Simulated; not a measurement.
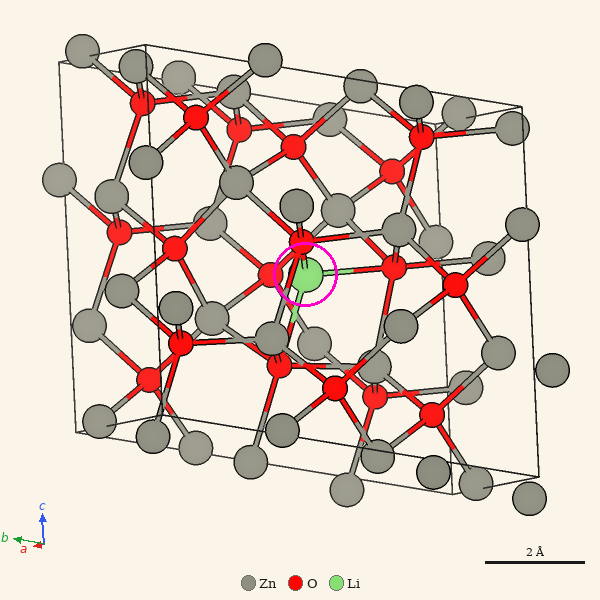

Ball-and-stick representation of a periodic structure, projected from a general direction. The lines enclose the supercell; boundary atoms appear with their images. The host is ZnO, in a cell of 36 sites, and the cell carries a charge of +1. A ring marks the defect's site.

Question: Which defect is modelled here, and what are its neighbours?

Answer: An interstitial lithium atom. It is bonded to three O in a trigonal pyramidal arrangement at about 1.9 Å.

The atoms were relaxed in the host's cell with DFT PBE, scalar-relativistic, plane waves, PAW.

Cost: the PBE relaxation behind this (37 atoms in its input) took 59 s on 8 threads of Arm Neoverse V1, with a peak memory of 2 GiB. The machine was shared, so the time is rough. The program was a development build.
